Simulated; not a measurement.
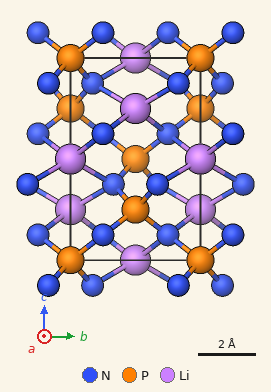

Crystalline LiPN2 (set up in I-42d), before the relaxation. Style: ball-and-stick. Shown: the conventional cell (2 times the calculation's cell), along the a axis. Lengths and directions refer to the drawn axes.

The start goes back to a measured structure.

Method: DFT, PAW plane waves, r2SCAN.

Input file:
```yaml
crystal:
  lattice:
    - [0.0, 4.608981, 0.0]
    - [4.608981, 0.0, 0.0]
    - [2.304491, 2.304491, -3.585435]
  atoms:
    - { symbol: "N", position: [0.375, 0.2949, 0.75] }
    - { symbol: "N", position: [0.7051, 0.125, 0.25] }
    - { symbol: "N", position: [0.875, 0.9551, 0.75] }
    - { symbol: "N", position: [0.0449, 0.625, 0.25] }
    - { symbol: P, position: [0.0, 0.0, 0.0] }
    - { symbol: P, position: [0.75, 0.25, 0.5] }
    - { symbol: Li, position: [0.5, 0.5, 0.0] }
    - { symbol: Li, position: [0.25, 0.75, 0.5] }
  symmetry: { tolerance: 0.0003 }
kpoints:
  mp_grid: { grid: [6, 6, 6], shift: [0, 0, 0] }
magnetization:
  spin_polarized: false
scf:
  occupations: { method: fermi_dirac, width: 0.0489 }
  lower_state_search: "off"
hamiltonian:
  pseudopotentials: { kind: paw }
  xc: r2scan
basis:
  ecutwfc: 500
  fft_grid_basis: typed
relax:
  max_steps: 80
  cell: { p_target: 0.0 }
  f_tol: 0.03
output:
  forces: true
  stress: true
  eigenvalues: true
  bader: true
  populations: true
  elf: true
  write_potential: true
  volumetric_format: npy
  dos:
    e_range: [-12, 8]
    de: 0.05
    projected: { site_lists: { Li: [Li], "N": ["N"], P: [P] } }
  write_density: true
checkpoint:
  read: saved_state
```

Command:
```bash
dft run input.yaml --threads 2 --pin off --max-ram 3584MiB --backend cpu --events-out ev --progress --plain --runs-dir out
```

**What does the optimiser find from here?**

The energy falls by 6.8 meV per atom in 5 accepted moves (6 points after the start). The largest force component goes from 0.48 to 0.0018 eV/Å. The pressure goes from −5.86 to 0.01 GPa. The SCF was repeated once at an unchanged geometry on a basis and grid sized afresh for the cell, which shifted the energy by 0.1 meV per atom at most. The largest moves relative to the cell, 0.006 Å, are those of N1, N2, N3 and N4. N1 goes along −a. P and Li stay in place. The drawn cell changes as follows: a = b 4.609 → 4.527 Å (−1.8 %), c 7.171 → 7.252 Å (+1.1 %); the volume changes by −2.4 %. Some distances before and after: N1–Li7 2.109 → 2.086 Å, N1–P5 1.657 → 1.639 Å. The space group stays I-42d (No. 122).

Step by step:

```json
{"step": "0", "E − E(0), meV/atom": "0.00", "largest force component, eV/Å": "0.4773", "pressure, GPa": "-5.86", "volume, Å³/atom": "9.521", "note": ""}
{"step": "1", "E − E(0), meV/atom": "-4.18", "largest force component, eV/Å": "0.3191", "pressure, GPa": "-3.35", "volume, Å³/atom": "9.403", "note": ""}
{"step": "2", "E − E(0), meV/atom": "-6.79", "largest force component, eV/Å": "0.0271", "pressure, GPa": "0.44", "volume, Å³/atom": "9.254", "note": ""}
{"step": "3", "E − E(0), meV/atom": "-6.90", "largest force component, eV/Å": "0.0075", "pressure, GPa": "0.18", "volume, Å³/atom": "9.276", "note": ""}
{"step": "4", "E − E(0), meV/atom": "-6.91", "largest force component, eV/Å": "0.0124", "pressure, GPa": "-0.02", "volume, Å³/atom": "9.284", "note": ""}
{"step": "5", "E − E(0), meV/atom": "-6.92", "largest force component, eV/Å": "0.0018", "pressure, GPa": "0.00", "volume, Å³/atom": "9.287", "note": ""}
{"step": "6", "E − E(0), meV/atom": "-6.84", "largest force component, eV/Å": "0.0018", "pressure, GPa": "0.01", "volume, Å³/atom": "9.287", "note": "same geometry, new basis"}
```

After the run, drawn alike:

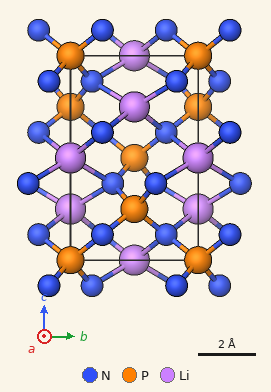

The run behind this (8 atoms in its input) took 78 s of wall time on 2 threads of Intel Xeon Platinum 8488C (Sapphire Rapids). The host was shared, so the time is rough. The program was a development build.
